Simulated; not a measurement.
## Two runs on InP

System: InP (4 atoms in the cell).
Method of the first run: DFT PBE, scalar-relativistic, plane waves, PAW, no spin polarisation.

The structure derives from a Materials Project entry. Text and figures count atoms from 1; the logs count them from 0 in places.

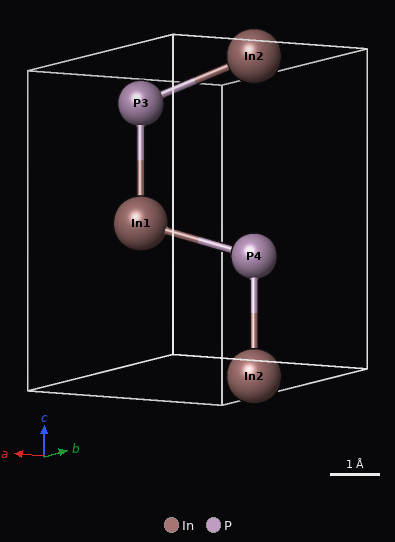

The structure as given in the input (ball-and-stick view of the cell of the calculation, seen at an oblique angle; atoms are numbered from 1 in the order of the input). Near neighbours in the crystal (not all of them lie inside the picture): In has 4 P at 2.58 to 2.59 Å; P has 4 In at 2.58 to 2.59 Å.

**The input, the first run**
```yaml
crystal:
  lattice:
    - [4.2082761779, 0.0, 0.0]
    - [-2.1041380889, 3.6444740762, 0.0]
    - [0.0, 0.0, 6.8991625847]
  atoms:
    - { symbol: In, position: [0.6666666667, 0.3333333333, 0.5000717971] }
    - { symbol: In, position: [0.3333333333, 0.6666666667, 7.17971e-05] }
    - { symbol: P, position: [0.6666666667, 0.3333333333, 0.8749292029] }
    - { symbol: P, position: [0.3333333333, 0.6666666667, 0.3749292029] }
basis:
  ecutwfc: 420
kpoints:
  mp_grid: { grid: [12, 12, 6] }
hamiltonian:
  xc: pbe
scf:
  occupations: { method: gaussian, width: 0.02 }
output:
  forces: true
  stress: true
  eigenvalues: true
relax:
  adjacent_minimum: "off"
  f_tol: 0.005
  max_steps: 80
  cell: { stress_tol: 0.05 }
```

Command:
```bash
dft run input.yaml --threads 4 --pin off --max-ram 8192MiB --backend cpu --events-out ev --progress --plain --runs-dir out
```

Hardware: 4 threads of Arm Neoverse V2, 24 GiB of memory available, shared host.

**Output, shortened to warnings, some set-up lines, iterations and results (the first run)**
```
Basis set: ecut = 420 eV, 2057 PW (Γ), exchange–correlation on 60×60×96 points (8 copies of the dense FFT grid, shifted against one another)
Symmetry: 12 space group operations
k-points: 76 of 864 (time reversal used)
Initial density: superposition of atomic densities (neutral atoms: chi_scale 0, normalization atom), corrected by the library's trained network
[...]
SCF iter   1: F=—  HF=-12708.001501 eV  |F-HF|=—  |Δ(HF+E_count)|=         —  Δρ=1.84e-3  dr2=7.79e-3  ethr=1.77e-3  ⟨swp⟩=7.3  Hψ=9085  notcnv=0
SCF iter   2: F=—  HF=-12707.995337 eV  |F-HF|=—  |Δ(HF+E_count)|=   6.16e-3  Δρ=9.21e-4  dr2=1.14e-3  ethr=2.16e-5  ⟨swp⟩=2.5  Hψ=3995  notcnv=0
SCF iter   3: F=—  HF=-12707.995193 eV  |F-HF|=—  |Δ(HF+E_count)|=   1.44e-4  Δρ=2.95e-4  dr2=1.77e-4  ethr=3.17e-6  ⟨swp⟩=3.0  Hψ=3104  notcnv=0
SCF iter   4: F=—  HF=-12707.995261 eV  |F-HF|=—  |Δ(HF+E_count)|=   6.81e-5  Δρ=1.36e-4  dr2=2.77e-5  ethr=4.91e-7  ⟨swp⟩=2.0  Hψ=2117  notcnv=0
SCF iter   5: F=—  HF=-12707.995290 eV  |F-HF|=—  |Δ(HF+E_count)|=   2.84e-5  Δρ=2.58e-5  dr2=8.42e-7  ethr=7.69e-8  ⟨swp⟩=3.0  Hψ=3375  notcnv=0
[... 13 lines ...]
SCF iter   5: F=—  HF=-12707.995310 eV  |F-HF|=—  |Δ(HF+E_count)|=  2.36e-10  Δρ=9.01e-7  dr2=4.49e-10  ethr=2.64e-12  ⟨swp⟩=1.1  Hψ=1676  notcnv=0
SCF iter   6: F=—  HF=-12707.995310 eV  |F-HF|=—  |Δ(HF+E_count)|=  1.76e-10  Δρ=4.86e-7  dr2=1.19e-10  ethr=1.25e-12  ⟨swp⟩=2.6  Hψ=2546  notcnv=0
SCF iter   7: F=-12707.995310 eV  HF=-12707.995310 eV  |F-HF|=1.82e-11  |Δ(HF+E_count)|=  5.64e-11  Δρ=1.95e-7  dr2=1.92e-11  ethr=1.00e-12  ⟨swp⟩=5.0  Hψ=8020  notcnv=0
SCF 3 converged in 7 iterations: F = -12707.995310 eV  dr2 = 1.92e-11
relax step   3: F+E_penalty+E_count = -12707.99531032 eV  Δ(F+E_penalty+E_count) = -1.817e-6 eV  max|allowed force component| = 1.401e-3 eV/Å  Δτ_max = 0.0000 Å  P = +0.000 …
basis re-selected at this cell: Δ(F+E_penalty+E_count) = -1.817e-6 eV, ΔP = -0.000 GPa vs the last step (what re-selecting the basis moved, of the pressure what is left beyond the Pulay correction that the steps carried, after the strain that the cell walked since its last selection, with what the …
SCF converged after 7 iterations
Free energy (F): -12707.995310 eV
Harris-Foulkes:  -12707.995310 eV  (|F-HF|=1.82e-11)
Internal energy: -12707.995310 eV  (E = F + TS)
E sigma→0 (E₀):  -12707.995310 eV
Fermi energy:    6.674409 eV
--- Per-component energies (eV) ---
  E_band       = -122.300852
  E_kinetic    = 624.482381
  E_local      = -2861.178855  (includes V_loc(G=0)·N_el)
  E_nonlocal   = 802.629207
  E_hartree    = 1127.267218
  E_xc         = -551.995977
  E_vxc        = -318.127140  (∫ρ·V_xc dr)
  E_paw        = -9450.355027  (= ΣΔE_a)
  E_vpaw       = -624.641174  (= ΣTr[D̂ρ^β])
  E_aug_tail   = 0.000057  (compensation charges beyond the density's cutoff)
  E_ewald      = -2398.844314
  E_smearing   = -0.000000  (= −TS)
  E_closure    = 0.000000  (closes the sum)
  Σ components = -12707.995310   (vs F -12707.995310, Δ=0.00e0)
--- Forces (eV/Å), atoms counted from 1 ---
  atom   1  In    -0.00000000     0.00000000    -0.00140140
  atom   2  In     0.00000000    -0.00000000    -0.00140140
  atom   3  P     -0.00000000    -0.00000000     0.00140138
  atom   4  P      0.00000000     0.00000000     0.00140138
  max |Σ_I F_I| component: 3.94e-8 eV/Å
--- Stress (GPa, compression-positive) ---
        0.008806       0.000000      -0.000000
        0.000000       0.008806       0.000000
       -0.000000      -0.000000      -0.017003
  P = ⅓ Tr σ = 0.0002 GPa (0.002 kbar)
--- Relaxed structure (2 steps of the walk, 2 accepted, 1 SCFs on fresh bases) ---
  F+E_penalty+E_count = -12707.99531032 eV   max|allowed force component| = 1.401e-3 eV/Å   (the final SCF, on the basis selected at the relaxed cell)
  cell:  # Å, volume = 105.8018 Å³
    - [4.206275645708949, -2.8853682033506478e-11, -2.855934937775481e-34]
    - [-2.1031378228294857, 3.642741564518169, 9.33305027336276e-35]
    - [-1.111998161623659e-34, -1.872839009050373e-34, 6.905050049985041]
  atoms:
    - { symbol: In, position: [0.6666666666666667, 0.3333333333333335, 0.5001684395231414] }
[...]
```

For the second run the input was changed thus:
```diff
-  mp_grid: { grid: [12, 12, 6] }
+  mp_grid: { grid: [4, 4, 2] }
+  dispersion: d4
```

What does this change do to the results?

The total energies belong to different models, so their difference says nothing on which is more stable or more accurate. The gap on the mesh goes from 0.50 to 0.69 eV. The volume per atom goes from 26.45 to 25.57 Å³. The SCF takes 26 iterations over all geometry steps against 17. The irreducible k-points go from 76 to 8. On the same kind of shared host the second run took about 0.21 times as long.

**Output, shortened to warnings, some set-up lines, iterations and results (the second run)**
```
Basis set: ecut = 420 eV, 2057 PW (Γ), exchange–correlation on 60×60×96 points (8 copies of the dense FFT grid, shifted against one another)
Symmetry: 12 space group operations
k-points: 8 of 32
Initial density: superposition of atomic densities (neutral atoms: chi_scale 0, normalization atom), corrected by the library's trained network
[...]
SCF iter   1: F=—  HF=-12709.172073 eV  |F-HF|=—  |Δ(HF+E_count)|=         —  Δρ=1.47e-3  dr2=3.36e-3  ethr=1.77e-3  ⟨swp⟩=7.4  Hψ=944  notcnv=0
SCF iter   2: F=—  HF=-12709.167405 eV  |F-HF|=—  |Δ(HF+E_count)|=   4.67e-3  Δρ=7.21e-4  dr2=4.90e-4  ethr=9.35e-6  ⟨swp⟩=2.8  Hψ=428  notcnv=0
SCF iter   3: F=—  HF=-12709.167345 eV  |F-HF|=—  |Δ(HF+E_count)|=   5.99e-5  Δρ=2.92e-4  dr2=1.03e-4  ethr=1.36e-6  ⟨swp⟩=3.0  Hψ=356  notcnv=0
SCF iter   4: F=—  HF=-12709.167387 eV  |F-HF|=—  |Δ(HF+E_count)|=   4.17e-5  Δρ=9.19e-5  dr2=9.26e-6  ethr=2.85e-7  ⟨swp⟩=3.0  Hψ=326  notcnv=0
SCF iter   5: F=—  HF=-12709.167389 eV  |F-HF|=—  |Δ(HF+E_count)|=   2.51e-6  Δρ=1.61e-5  dr2=3.59e-7  ethr=2.57e-8  ⟨swp⟩=2.0  Hψ=317  notcnv=0
[... 26 lines ...]
SCF iter   4: F=—  HF=-12709.191151 eV  |F-HF|=—  |Δ(HF+E_count)|=  1.71e-10  Δρ=2.17e-6  dr2=2.30e-9  ethr=2.01e-11  ⟨swp⟩=2.0  Hψ=323  notcnv=0
SCF iter   5: F=—  HF=-12709.191151 eV  |F-HF|=—  |Δ(HF+E_count)|=   1.12e-9  Δρ=7.60e-7  dr2=2.70e-10  ethr=6.38e-12  ⟨swp⟩=2.0  Hψ=272  notcnv=0
SCF iter   6: F=-12709.191151 eV  HF=-12709.191151 eV  |F-HF|=5.46e-12  |Δ(HF+E_count)|=  1.02e-10  Δρ=1.77e-7  dr2=1.84e-11  ethr=1.00e-12  ⟨swp⟩=4.5  Hψ=827  notcnv=0
SCF 5 converged in 6 iterations: F = -12709.191151 eV  dr2 = 1.84e-11
relax step   5: F+E_penalty+E_count = -12709.19115101 eV  Δ(F+E_penalty+E_count) = +7.153e-4 eV  max|allowed force component| = 4.501e-4 eV/Å  Δτ_max = 0.0000 Å  P = -0.003 …
basis re-selected at this cell: Δ(F+E_penalty+E_count) = +7.153e-4 eV, ΔP = -0.001 GPa vs the last step (what re-selecting the basis moved, of the pressure what is left beyond the Pulay correction that the steps carried, after the strain that the cell walked since its last selection, with what the …
SCF converged after 6 iterations
Free energy (F): -12709.191151 eV
Harris-Foulkes:  -12709.191151 eV  (|F-HF|=5.46e-12)
Internal energy: -12709.191151 eV  (E = F + TS)
E sigma→0 (E₀):  -12709.191151 eV
Fermi energy:    7.200550 eV
--- Per-component energies (eV) ---
  E_band       = -109.817752
  E_kinetic    = 626.999987
  E_local      = -2821.433558  (includes V_loc(G=0)·N_el)
  E_nonlocal   = 802.929157
  E_hartree    = 1113.118798
  E_xc         = -552.944806
  E_vxc        = -319.416165  (∫ρ·V_xc dr)
  E_paw        = -9450.699237  (= ΣΔE_a)
  E_vpaw       = -625.134656  (= ΣTr[D̂ρ^β])
  E_aug_tail   = 0.000059  (compensation charges beyond the density's cutoff)
  E_ewald      = -2425.837635
  E_disp       = -1.323917  (pairwise vdW)
  E_smearing   = -0.000000  (= −TS)
  E_closure    = -0.000000  (closes the sum)
  Σ components = -12709.191151   (vs F -12709.191151, Δ=0.00e0)
--- Forces (eV/Å), atoms counted from 1 ---
  atom   1  In     0.00000000     0.00000000     0.00045023
  atom   2  In     0.00000000    -0.00000000     0.00045023
  atom   3  P      0.00000000     0.00000000    -0.00045002
  atom   4  P      0.00000000    -0.00000000    -0.00045002
  max |Σ_I F_I| component: 4.25e-7 eV/Å
--- Stress (GPa, compression-positive) ---
       -0.004389       0.000000       0.000000
        0.000000      -0.004389       0.000000
        0.000000       0.000000       0.000527
  P = ⅓ Tr σ = -0.0028 GPa (-0.028 kbar)
--- Relaxed structure (4 steps of the walk, 4 accepted, 1 SCFs on fresh bases) ---
  F+E_penalty+E_count = -12709.19115101 eV   max|allowed force component| = 4.501e-4 eV/Å   (the final SCF, on the basis selected at the relaxed cell)
  cell:  # Å, volume = 102.2983 Å³
    - [4.165934866706596, -2.857695198863951e-11, -4.5694959004587925e-34]
    - [-2.0829674333285495, 3.6078054250935403, 3.768735274805744e-34]
    - [-7.491356036201492e-34, 6.554936531676305e-34, 6.8063291821198035]
  atoms:
    - { symbol: In, position: [0.6666666666666667, 0.3333333333333333, 0.500054063130707] }
[...]
```

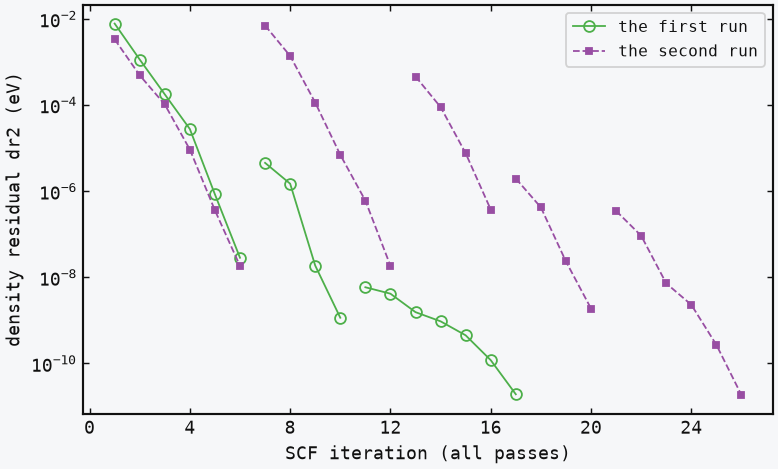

Convergence of the two runs: density residual dr2 against the SCF iteration. A break in a curve parts two SCF passes. The first run takes 17 iterations in all, and the second run takes 26.

**The two runs side by side**

| quantity | the first run | the second run |
| --- | --- | --- |
| outcome | converged | converged |
| free energy per atom (eV) | −3176.9988 | −3177.2978 |
| gap on the mesh (eV) | 0.50 | 0.69 |
| pressure (GPa) | 0.00 | 0.00 |
| volume per atom (Å³) | 26.45 | 25.57 |
| largest force (eV/Å) | 0.001 | 0.000 |
| SCF iterations | 17 | 26 |
| irreducible k-points | 76 | 8 |
| wall time (shared host) | 13 s | 2.6 s |

For the second run: These settings are looser than, or depart from, a standard set-up, so the numbers are not reference values for this system.
